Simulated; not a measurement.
**Two runs on V**

System: V (I4/mmm, 1 atom in the cell).
Method of run A: Kohn-Sham DFT of a periodic cell, PBE, all-electron LAPW, scalar-relativistic, spin-polarised.

The structure derives from an entry of the Crystallography Open Database. Text and figures count atoms from 1; the logs count them from 0 in places.

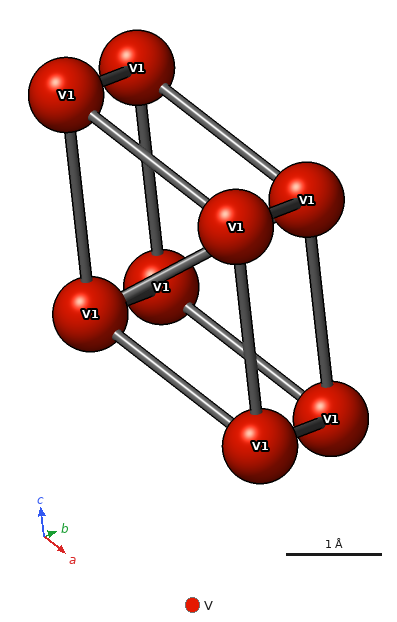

Fig. 1: The structure as given in the input (ball-and-stick view of the cell of the calculation, seen slightly off an axis; atoms are numbered from 1 in the order of the input). An atom can appear more than once, as a periodic image. Near neighbours in the periodic cell (some may lie outside the picture): V has 8 V at 2.59 Å.

### Input, run A
```yaml
crystal:
  lattice:
    - [-1.484063, 1.484063, 1.51435]
    - [1.484063, -1.484063, 1.51435]
    - [1.484063, 1.484063, -1.51435]
  atoms:
    - { symbol: V, position: [0.0, 0.0, 0.0], spin: 2.0 }
kpoints:
  mp_grid: { grid: [9, 9, 9] }
scf:
  occupations: { method: fermi_dirac, width: 0.05 }
hamiltonian:
  xc: pbe
  pseudopotentials: { kind: all_electron, lapw: { basis_error: 0.001 } }
magnetization:
  spin_polarized: true
output:
  forces: true
  stress: true
  eigenvalues: true
```

Launched with:
```bash
dft run input.yaml --threads 2 --pin off --max-ram 6144MiB --backend cpu --events-out ev --progress --plain --runs-dir out
```

Hardware: 2 threads of Intel Xeon @ 2.50GHz (Skylake/Cascade Lake), 16 GiB of memory available, shared host.

### Output, shortened to warnings, some set-up lines, iterations and results (run A)
```
WARN: the starting moments were not kept: the SCF closed with an absolute magnetisation of 6.5e-6 μB, where they sum to 2 μB in size (1 site). That is at most 0.1 of that sum. Measured as dr2_m measures the in/out step, that magnetisation stands 8.3e-12 eV from none, at or under the dr2_threshold of 1.0e-7 eV: it is no larger than a step whose dr2_m would equal this threshold. The system may hold …
Basis set: ecut = 265.61489758158865 eV, 137 PW (Γ), exchange–correlation at level 2
Symmetry: 16 space group operations
k-points: 75 of 729
Initial density: superposition of atomic densities (chi_scale 0.1, normalization cell)
[...]
SCF iter   1: F=—  HF=-25832.380491 eV  |F-HF|=—  |Δ(HF+E_count)|=         —  Δρ=7.30e-2 (↑7.30e-2 ↓6.19e-2)  dr2=4.24e-2  dr2_m=5.42e-1  M=0.435 μB ∫|m|=0.435 μB  β_m=0.30  …
SCF iter   2: F=—  HF=-25832.151994 eV  |F-HF|=—  |Δ(HF+E_count)|=   2.28e-1  Δρ=4.97e-2 (↑4.97e-2 ↓4.47e-2)  dr2=8.78e-3  dr2_m=2.69e-1  M=0.425 μB ∫|m|=0.425 μB  β_m=0.62  …
SCF iter   3: F=—  HF=-25832.129676 eV  |F-HF|=—  |Δ(HF+E_count)|=   2.23e-2  Δρ=1.16e-2 (↑1.16e-2 ↓7.81e-3)  dr2=7.69e-3  dr2_m=9.03e-3  M=0.261 μB ∫|m|=0.261 μB  β_m=0.54  …
SCF iter   4: F=—  HF=-25832.088576 eV  |F-HF|=—  |Δ(HF+E_count)|=         —  Δρ=3.60e-3 (↑3.57e-3 ↓3.60e-3)  dr2=4.74e-6  dr2_m=1.57e-3  M=0.205 μB ∫|m|=0.205 μB  β_m=0.77  …
SCF iter   5: F=—  HF=-25832.089333 eV  |F-HF|=—  |Δ(HF+E_count)|=   7.57e-4  Δρ=1.68e-3 (↑1.60e-3 ↓1.68e-3)  dr2=8.19e-6  dr2_m=3.27e-4  M=0.158 μB ∫|m|=0.158 μB  β_m=0.89  …
SCF iter   6: F=—  HF=-25832.090180 eV  |F-HF|=—  |Δ(HF+E_count)|=   8.47e-4  Δρ=5.34e-4 (↑5.21e-4 ↓5.34e-4)  dr2=3.97e-7  dr2_m=3.38e-5  M=0.065 μB ∫|m|=0.065 μB  β_m=0.94  …
SCF iter   7: F=—  HF=-25832.090259 eV  |F-HF|=—  |Δ(HF+E_count)|=   7.89e-5  Δρ=2.42e-4 (↑2.42e-4 ↓2.36e-4)  dr2=9.20e-8  dr2_m=6.93e-6  M=0.030 μB ∫|m|=0.030 μB  β_m=0.97  …
SCF iter   8: F=—  HF=-25832.090275 eV  |F-HF|=—  |Δ(HF+E_count)|=   1.60e-5  Δρ=8.05e-5 (↑8.05e-5 ↓7.72e-5)  dr2=1.92e-8  dr2_m=7.54e-7  M=0.010 μB ∫|m|=0.010 μB  β_m=0.99  …
SCF iter   9: F=—  HF=-25832.090277 eV  |F-HF|=—  |Δ(HF+E_count)|=   1.82e-6  Δρ=2.55e-5 (↑2.55e-5 ↓2.40e-5)  dr2=3.57e-9  dr2_m=7.38e-8  M=0.003 μB ∫|m|=0.003 μB  β_m=0.96  …
SCF iter  10: F=—  HF=-25832.090277 eV  |F-HF|=—  |Δ(HF+E_count)|=   1.67e-7  Δρ=8.08e-6 (↑8.08e-6 ↓7.64e-6)  dr2=2.33e-10  dr2_m=7.48e-9  M=0.001 μB ∫|m|=0.001 μB  β_m=0.98  …
SCF iter  11: F=—  HF=-25832.090277 eV  |F-HF|=—  |Δ(HF+E_count)|=   1.98e-8  Δρ=1.89e-6 (↑1.89e-6 ↓1.81e-6)  dr2=1.67e-11  dr2_m=4.12e-10  M=0.000 μB ∫|m|=0.000 μB  β_m=0.99 …
SCF iter  12: F=—  HF=-25832.090277 eV  |F-HF|=—  |Δ(HF+E_count)|=   1.09e-9  Δρ=1.53e-7 (↑1.53e-7 ↓1.35e-7)  dr2=4.40e-13  dr2_m=2.38e-12  M=0.000 μB ∫|m|=0.000 μB  β_m=0.99 …
SCF iter  13: F=-25832.090277 eV  HF=-25832.090277 eV  |F-HF|=3.64e-12  |Δ(HF+E_count)|=  5.46e-11  Δρ=3.80e-8 (↑2.25e-8 ↓3.80e-8)  dr2=1.26e-13  dr2_m=7.41e-14  M=0.000 μB …
SCF 1 converged in 13 iterations: F = -25832.090277 eV  dr2 = 1.26e-13
WARN: the starting moments were not kept: the SCF closed with an absolute magnetisation of 6.5e-6 μB, where they sum to 2 μB in size (1 site). That is at most 0.1 of that sum. Measured as dr2_m measures the in/out step, that magnetisation stands 8.3e-12 eV from none, at or under the dr2_threshold …
SCF converged after 13 iterations
Magnetization: 0.0000 μB (6.5000 up, 6.5000 down)
Absolute magnetization: 0.0000 μB (∫|ρ↑−ρ↓|)
Spin contamination: 0.0000 ħ² per cell (⟨S²⟩ above its minimum at these occupations)
Per-site moments (μB) at R_I (Å): [(5.573766912903011e-6, 1.2940384170125836)]
Free energy (F): -25832.090277 eV
Harris-Foulkes:  -25832.090277 eV  (|F-HF|=3.64e-12)
Internal energy: -25832.072025 eV  (E = F + TS)
E sigma→0 (E₀):  -25832.081151 eV
Entropy (-TS):   -0.018252 eV (-18.252 meV/atom)
Fermi energy:    17.320212 eV
--- Per-component energies (eV) ---
  E_band       = -134.735015
  E_kinetic    = 26107.000978
  E_xc         = -1236.612871
  E_electrostatic = -50702.460132  (all electrons and nuclei)
  E_smearing   = -0.018252  (= −TS)
  E_closure    = 0.000000  (closes the sum)
  E_atoms      = -25823.683572  (free atoms, spherical and without spin; not in F)
  Σ components = -25832.090277   (vs F -25832.090277, Δ=0.00e0)
[...]
```

For run B the input was changed thus:
```diff
-    - [-1.484063, 1.484063, 1.51435]
-    - [1.484063, -1.484063, 1.51435]
-    - [1.484063, 1.484063, -1.51435]
+    - [-1.51435, 1.51435, 1.51435]
+    - [1.51435, -1.51435, 1.51435]
+    - [1.51435, 1.51435, -1.51435]
```

How does run B compare with run A?

With the same functional and potentials, run B lies 7.3 meV per atom higher. The net moment of the cell goes from 0.00 to 0.16 μB. The pressure goes from 1.15 to −5.51 GPa. The volume per atom goes from 13.34 to 13.89 Å³. The SCF takes 12 iterations against 13. The irreducible k-points go from 75 to 35. The plane waves at Γ go from 137 to 135.

### Output, shortened to warnings, some set-up lines, iterations and results (run B)
```
Basis set: ecut = 257.5864757679866 eV, 135 PW (Γ), exchange–correlation at level 2
Symmetry: 48 space group operations
k-points: 35 of 729
Initial density: superposition of atomic densities (chi_scale 0.1, normalization cell)
[...]
SCF iter   1: F=—  HF=-25832.389633 eV  |F-HF|=—  |Δ(HF+E_count)|=         —  Δρ=7.05e-2 (↑7.05e-2 ↓5.98e-2)  dr2=4.21e-2  dr2_m=5.27e-1  M=0.427 μB ∫|m|=0.427 μB  β_m=0.30  …
SCF iter   2: F=—  HF=-25832.149423 eV  |F-HF|=—  |Δ(HF+E_count)|=   2.40e-1  Δρ=4.75e-2 (↑4.75e-2 ↓4.26e-2)  dr2=8.51e-3  dr2_m=2.55e-1  M=0.431 μB ∫|m|=0.432 μB  β_m=0.61  …
SCF iter   3: F=—  HF=-25832.121593 eV  |F-HF|=—  |Δ(HF+E_count)|=   2.78e-2  Δρ=1.10e-2 (↑1.10e-2 ↓7.10e-3)  dr2=7.79e-3  dr2_m=7.97e-3  M=0.304 μB ∫|m|=0.304 μB  β_m=0.53  …
SCF iter   4: F=—  HF=-25832.082198 eV  |F-HF|=—  |Δ(HF+E_count)|=         —  Δρ=2.86e-3 (↑2.86e-3 ↓2.80e-3)  dr2=5.10e-6  dr2_m=1.02e-3  M=0.264 μB ∫|m|=0.264 μB  β_m=0.77  …
SCF iter   5: F=—  HF=-25832.082612 eV  |F-HF|=—  |Δ(HF+E_count)|=   4.14e-4  Δρ=1.13e-3 (↑1.10e-3 ↓1.13e-3)  dr2=1.82e-6  dr2_m=1.58e-4  M=0.232 μB ∫|m|=0.232 μB  β_m=0.88  …
SCF iter   6: F=—  HF=-25832.082945 eV  |F-HF|=—  |Δ(HF+E_count)|=   3.33e-4  Δρ=1.74e-4 (↑1.73e-4 ↓1.74e-4)  dr2=1.57e-6  dr2_m=3.23e-6  M=0.179 μB ∫|m|=0.179 μB  β_m=0.94  …
SCF iter   7: F=—  HF=-25832.082968 eV  |F-HF|=—  |Δ(HF+E_count)|=   2.31e-5  Δρ=4.21e-5 (↑3.98e-5 ↓4.21e-5)  dr2=1.73e-8  dr2_m=2.06e-7  M=0.164 μB ∫|m|=0.164 μB  β_m=0.97  …
SCF iter   8: F=—  HF=-25832.082968 eV  |F-HF|=—  |Δ(HF+E_count)|=   3.90e-7  Δρ=1.30e-5 (↑1.27e-5 ↓1.30e-5)  dr2=4.15e-10  dr2_m=2.08e-8  M=0.162 μB ∫|m|=0.162 μB  β_m=0.99  …
SCF iter   9: F=—  HF=-25832.082968 eV  |F-HF|=—  |Δ(HF+E_count)|=   4.65e-8  Δρ=4.98e-6 (↑4.92e-6 ↓4.98e-6)  dr2=1.90e-11  dr2_m=3.12e-9  M=0.161 μB ∫|m|=0.161 μB  β_m=0.99  …
SCF iter  10: F=—  HF=-25832.082968 eV  |F-HF|=—  |Δ(HF+E_count)|=   7.37e-9  Δρ=1.21e-6 (↑1.21e-6 ↓1.21e-6)  dr2=6.31e-14  dr2_m=1.86e-10  M=0.161 μB ∫|m|=0.161 μB  β_m=1.00 …
SCF iter  11: F=—  HF=-25832.082968 eV  |F-HF|=—  |Δ(HF+E_count)|=  6.04e-10  Δρ=3.16e-7 (↑3.16e-7 ↓3.02e-7)  dr2=1.62e-13  dr2_m=1.21e-11  M=0.161 μB ∫|m|=0.161 μB  β_m=1.00 …
SCF iter  12: F=-25832.082968 eV  HF=-25832.082968 eV  |F-HF|=0.00e0  |Δ(HF+E_count)|=  5.46e-11  Δρ=6.22e-8 (↑5.49e-8 ↓6.22e-8)  dr2=7.25e-14  dr2_m=4.12e-13  M=0.161 μB …
SCF 1 converged in 12 iterations: F = -25832.082968 eV  dr2 = 7.25e-14
SCF converged after 12 iterations
Magnetization: 0.1611 μB (6.5805 up, 6.4195 down)
Absolute magnetization: 0.1611 μB (∫|ρ↑−ρ↓|)
Spin contamination: 0.0002 ħ² per cell (⟨S²⟩ above its minimum at these occupations)
Per-site moments (μB) at R_I (Å): [(0.13558663825064343, 1.3114655506785995)]
Free energy (F): -25832.082968 eV
Harris-Foulkes:  -25832.082968 eV  (|F-HF|=0.00e0)
Internal energy: -25832.064371 eV  (E = F + TS)
E sigma→0 (E₀):  -25832.073670 eV
Entropy (-TS):   -0.018597 eV (-18.597 meV/atom)
Fermi energy:    16.505768 eV
--- Per-component energies (eV) ---
  E_band       = -145.454234
  E_kinetic    = 26105.318868
  E_xc         = -1236.090467
  E_electrostatic = -50701.292773  (all electrons and nuclei)
  E_smearing   = -0.018597  (= −TS)
  E_closure    = 0.000000  (closes the sum)
  E_atoms      = -25823.683572  (free atoms, spherical and without spin; not in F)
  Σ components = -25832.082968   (vs F -25832.082968, Δ=0.00e0)
  Basis errors (estimates in eV, not in F): energy 2.4e-4 per atom: plane waves 2.1e-4 (1.1e-4 summed), levels above the bands 8.6e-105, relativity 8.4e-9, radial functions 3.2e-5, core shells 8.2e-8; eigenvalues (radial functions only) 1.4e-6; not estimated: angular momenta, meshes, grids; target …
--- Forces (eV/Å), atoms counted from 1 ---
  atom   1  V      0.00000000    -0.00000000     0.00000000
  max |Σ_I F_I| component: 2.71e-31 eV/Å
--- Stress (GPa, compression-positive) ---
       -5.512066      -0.000000      -0.000000
       -0.000000      -5.512066      -0.000000
       -0.000000      -0.000000      -5.512066
  P = ⅓ Tr σ = -5.5121 GPa (-55.121 kbar)
```

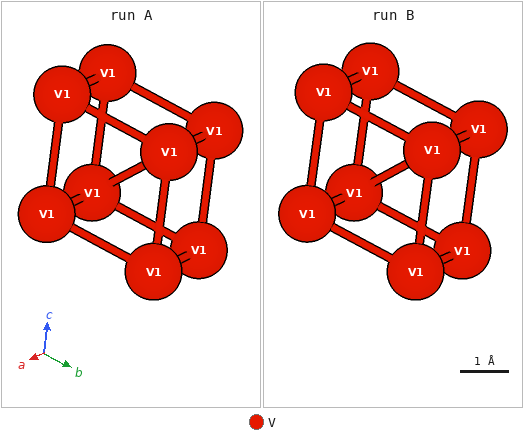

Fig. 2: The two input geometries at one scale (ball-and-stick view of the cell of the calculation, seen slightly off an axis). No atom moves by more than 0.005 Å relative to the cell. Cell: a = b = c 2.588 → 2.623 Å (+1.3 %), α 110.0° → 109.5°, β 110.0° → 109.5°, γ 108.4° → 109.5°. Volume +4.1 %. Among the contacts that change: V1–V1 2.588 → 2.623 Å.

### The two runs side by side

| quantity | run A | run B |
| --- | --- | --- |
| outcome | converged | converged |
| free energy per atom (eV) | −25832.0903 | −25832.0830 |
| energy per atom, smearing taken to zero (eV) | −25832.0812 | −25832.0737 |
| gap on the mesh (eV) | 0.00 | 0.00 |
| net moment of the cell (μB) | 0.00 | 0.16 |
| absolute moment of the cell (μB) | 0.00 | 0.16 |
| pressure (GPa) | 1.15 | −5.51 |
| volume per atom (Å³) | 13.34 | 13.89 |
| largest force (eV/Å) | 0.000 | 0.000 |
| SCF iterations | 13 | 12 |
| irreducible k-points | 75 | 35 |
| plane waves at Γ | 137 | 135 |

For both runs: Points of doubt noted for this run: coarse mesh for a metal. For run A: Warnings: starting moments were lost or changed. For run B: The cell is under a tension of 5.5 GPa at this level, so it is not at its volume of zero pressure.

Of two timed runs behind this (PBE single point), the shorter took 3.4 s of wall time and the longer 17 s, on 2 threads of Arm Neoverse V2 or Intel Xeon Platinum 8259CL (Skylake/Cascade Lake). The machines were shared, and the program was a development build.
